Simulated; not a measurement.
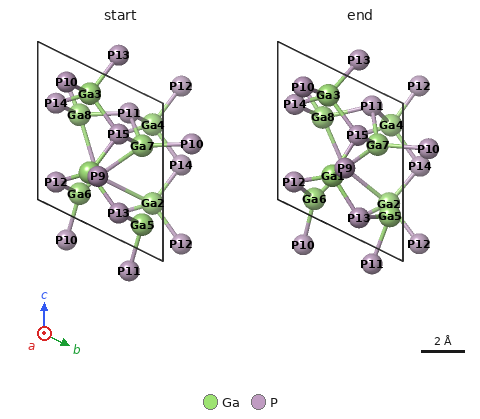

The structure of a defect cell of composition Ga₈P₇ (started half-way along a vacancy jump, in the symmetry of that start) before (left) and after (right) a relaxation, at one scale.

A ball-and-stick model of the cell of the calculation, seen along the a axis.

Level of theory: DFT PBE, scalar-relativistic, plane waves, PAW.

Input
```yaml
crystal:
  lattice:
    - [1.9405487314, -3.3611289973, 6.3938253833]
    - [1.9405487314, -3.3611289973, -6.3938253833]
    - [3.8810974627, 6.7222579946, 0.0]
  atoms:
    - { symbol: Ga, position: [0.9166418364, 0.4166914969, 0.3333333333] }
    - { symbol: Ga, position: [0.4166418364, 0.9166914969, 0.3333333333] }
    - { symbol: Ga, position: [0.9166418364, 0.4166914969, 0.8333333333] }
    - { symbol: Ga, position: [0.4166418364, 0.9166914969, 0.8333333333] }
    - { symbol: Ga, position: [0.8333085031, 0.8333581636, 0.1666666667] }
    - { symbol: Ga, position: [0.3333085031, 0.3333581636, 0.1666666667] }
    - { symbol: Ga, position: [0.8333085031, 0.8333581636, 0.6666666667] }
    - { symbol: Ga, position: [0.3333085031, 0.3333581636, 0.6666666667] }
    - { symbol: P, position: [0.3536914969, 0.4796418364, 0.3333333333] }
    - { symbol: P, position: [0.1036914969, 0.2296418364, 0.8333333333] }
    - { symbol: P, position: [0.6036914969, 0.7296418364, 0.8333333333] }
    - { symbol: P, position: [0.5203581636, 0.1463085031, 0.1666666667] }
    - { symbol: P, position: [0.0203581636, 0.6463085031, 0.1666666667] }
    - { symbol: P, position: [0.5203581636, 0.1463085031, 0.6666666667] }
    - { symbol: P, position: [0.0203581636, 0.6463085031, 0.6666666667] }
basis:
  ecutwfc: 420
kpoints:
  mp_grid: { grid: [4, 4, 4] }
hamiltonian:
  xc: pbe
scf:
  occupations: { method: gaussian, width: 0.05 }
output:
  forces: true
  stress: true
  eigenvalues: true
  write_density: true
  write_potential: true
  elf: true
  volumetric_format: npy
relax:
  adjacent_minimum: "off"
  f_tol: 0.02
  max_steps: 60
  escape_saddle: false
```

Launched with:
```bash
dft run input.yaml --threads 4 --pin off --max-ram 9216MiB --backend cpu --events-out ev --progress --plain --runs-dir out
```

Q: Summarise the run.

A: After 7 geometry steps the energy has fallen by 17.702 eV per cell of the calculation. The largest force component goes from 47 to 0.014 eV/Å. Ga5 moves most: 0.60 Å roughly along [0 2 3]. By element the largest moves are Ga 0.60 Å, P 0.55 Å. The cell doesn't change. Near-neighbour distances that change, for instance: Ga6–P9 1.380 → 2.319 Å, Ga7–P9 3.072 → 2.624 Å, Ga1–P9 3.080 → 2.854 Å, Ga5–P13 2.392 → 2.561 Å. Among the angles between lasting bonds that change: P11–Ga5–P13 109.8° → 84.6°, Ga3–P13–Ga5 109.8° → 133.3°, Ga7–P11–Ga8 109.2° → 89.7°. Cost: 3.5 min on 4 threads of Arm Neoverse V2, with other jobs on the host, peak memory 1.2 GiB.

Limits of the set-up: the periodic images lie only 7.5 Å apart, so the values are limited by the cell's size.
